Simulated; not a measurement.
Ti2GaC. A set of calculations on one system.

Space group P6_3/mmc. The cell comes from a database of computed structures, not from a measurement.

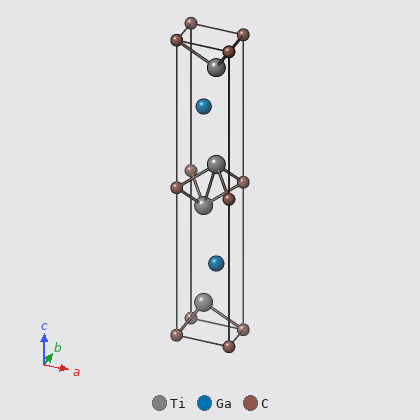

The conventional cell.

Input

```
crystal:
  lattice:
    - [3.0704554393, 0.0, 0.0]
    - [-1.5352277196, 2.6590924116, 0.0]
    - [0.0, 0.0, 13.33673191]
  atoms:
    - { symbol: Ti, position: [0.33333333, 0.66666667, 0.08595913] }
    - { symbol: Ti, position: [0.66666667, 0.33333333, 0.58595913] }
    - { symbol: Ti, position: [0.66666667, 0.33333333, 0.91404087] }
    - { symbol: Ti, position: [0.33333333, 0.66666667, 0.41404087] }
    - { symbol: Ga, position: [0.33333333, 0.66666667, 0.75] }
    - { symbol: Ga, position: [0.66666667, 0.33333333, 0.25] }
    - { symbol: C, position: [0.0, 0.0, 0.5] }
    - { symbol: C, position: [0.0, 0.0, 0.0] }
basis:
  ecutwfc: 420
  fft_grid_basis: typed
kpoints:
  mp_grid: { grid: [12, 12, 4] }
hamiltonian:
  xc: pbe
  pseudopotentials: { kind: paw }
scf:
  occupations: { method: gaussian, width: 0.05 }
output:
  forces: true
  stress: true
  eigenvalues: true
  bader: true
  write_density: true
  volumetric_format: npy
  elf: true
```

Run with:

```sh
dft run input.yaml --threads 2 --pin off --max-ram 4096MiB --backend cpu --events-out ev --progress --plain --runs-dir out
```

The picture shows the conventional cell (a = 3.07 Å, b = 3.07 Å, c = 13.34 Å, α = 90.00°, β = 90.00°, γ = 120.00°).

Theory: DFT PBE, scalar-relativistic, plane waves, PAW.

Core electrons are frozen (PAW), so the maps are meaningful between the atoms, not at the nuclei.

### 1. Bonding charge

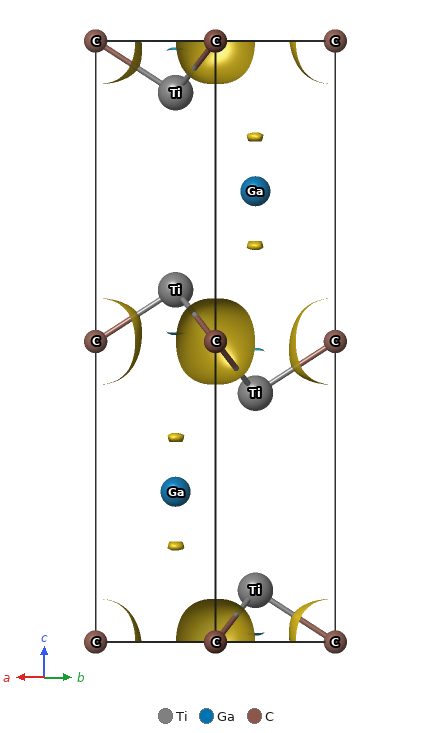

Density of the crystal less the sum of free-atom densities: yellow surfaces at +0.06 and cyan ones at −0.06 e/Å³, in the conventional cell seen along [110] (the regions close to the nuclei are left out). Cores are masked to 1.0 Å (Ti), 0.8 Å (Ga) and 0.6 Å (C).

Read the map: where is density gained and where lost?

C–Ti (2.11 Å): Δρ is +0.08 e/Å³ at the midpoint (close to a masked core, so read it with care).
- Ga–Ti (2.82 Å): Δρ is +0.03 e/Å³ at the midpoint.
- Ti–Ti (2.90 Å): Δρ is −0.006 e/Å³ at the midpoint.
- Ga–Ga (3.07 Å): Δρ is about zero at the midpoint.
- Over the whole cell, outside the masked cores, the largest gain lies at the edge of the masked core of C, and the largest loss lies at the edge of the masked core of Ti.
- The rearranged charge, half the integral of |Δρ|, is about 0.20 e an atom.
- Bader charges: Ti +1.41, Ga −0.86 and C −1.97 e.

### 2. Moving an atom

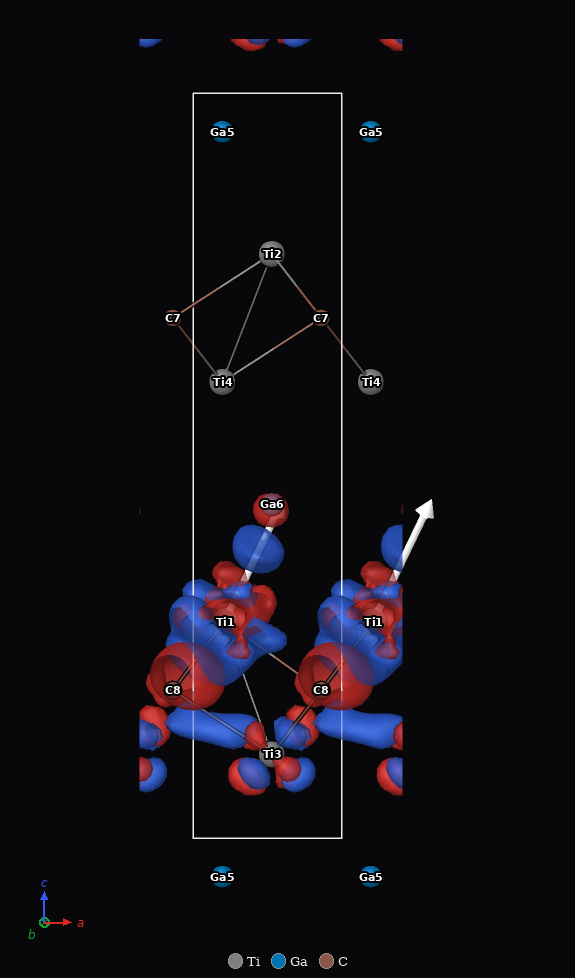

Ti1 was moved by 0.10 Å roughly along [2 0 1] in the axes of the cell drawn (arrow, not to scale). Change of the density less the rigid motion of the neutral atom's own density: blue surfaces at +0.006 and red ones at −0.006 e/Å³, in the cell of the calculation (origin moved) seen along the b axis.

Describe the electronic response.

About 0.09 e is rearranged in the cell. Outside the cores the largest gain lies at the edge of the masked core of Ti, and the largest loss lies at the edge of the masked core of C.

How much does the computed force on the atom change?

The force on it changes by 1.37 eV/Å along the move, against it: a stiffness of about 14 eV/Å² for this sublattice shift.

### 3. Change of volume

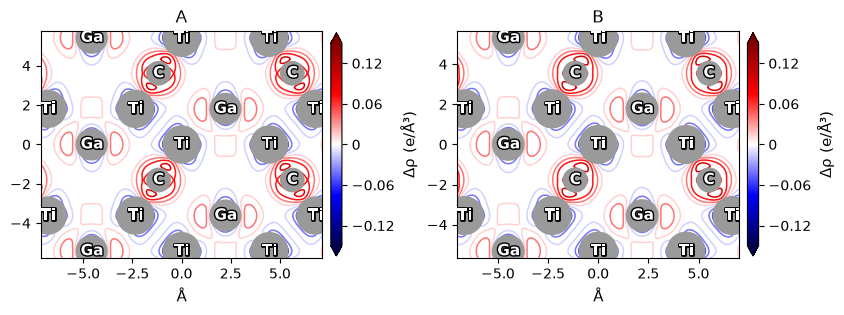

Ti2GaC: deformation density on the (110) plane of the conventional cell at two volumes, with the same fractional coordinates and one colour scale. Grey discs cover the cores. Panel A has 106 % of the volume of panel B.

What changes between the database cell and the scaled one?

From B to A, Ga–Ti goes from 2.82 to 2.87 Å, and Δρ at its midpoint from +0.03 to +0.02 e/Å³.
The pressure is 1.4 GPa in B and −7.3 GPa in A.
Bader charges in B: Ti +1.41, Ga −0.86 and C −1.97 e; in A: Ti +1.42, Ga −0.85 and C −1.98 e.
The rearranged charge is 0.20 e an atom in B and 0.20 e in A.
The scaled cell isn't relaxed: forces reach 0.7 eV/Å.

### 4. Putting it together

Charge passes from Ti (Pauling electronegativity 1.54, the largest loss an atom) to C (2.55, the largest gain), the direction that the scale predicts. The two pressures give a mean stiffness −ΔP/Δln V of about 150 GPa over this range, with the atoms held at their fractional positions.

Run times: 62 s (base cell), 3.1 min (moved atom) and 70 s (scaled cell), on 2 threads of Arm Neoverse N1 (shared host).
